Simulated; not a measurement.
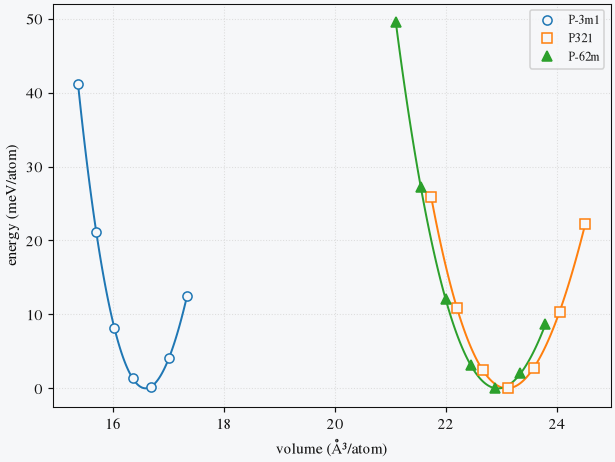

Computed with an electronic-structure code: all-electron LAPW DFT, no spin polarisation; energies at scaled volumes of the given cell, shape and fractions fixed, counted from the fit's minimum, third-order Birch-Murnaghan fit. Level: PBE.

- occupations: Fermi–Dirac
- smearing width: 0.05 eV
- potentials: all electron LAPW, scalar relativistic

Energy against volume, with one curve for each structure, for La₂O₃. Each energy curve has its own zero, so the curves don't rank the structures.

Settings that differ: P-3m1: k mesh 8×8×5; P321: k mesh 5×5×8; P-62m: k mesh 5×5×8.

The fitted equilibrium volumes, smallest first, are P-3m1 16.593, P-62m 22.939, P321 23.103 Å³/atom. The fitted bulk moduli, smallest first, are P321 92.1, P-62m 92.9, P-3m1 129.0 GPa.

Limits of the calculation: the atomic fractions, and in a volume scan the shape, are frozen while scaling, which makes layered, chain and framework solids too stiff.

Run times: 3 timed runs behind this (PBE equation of state; inputs of 5 atoms) took 1.9 to 4 min of wall time each, on 4 threads of various AMD EPYC and Arm Neoverse processors. The hosts were shared, and the program was a development build.
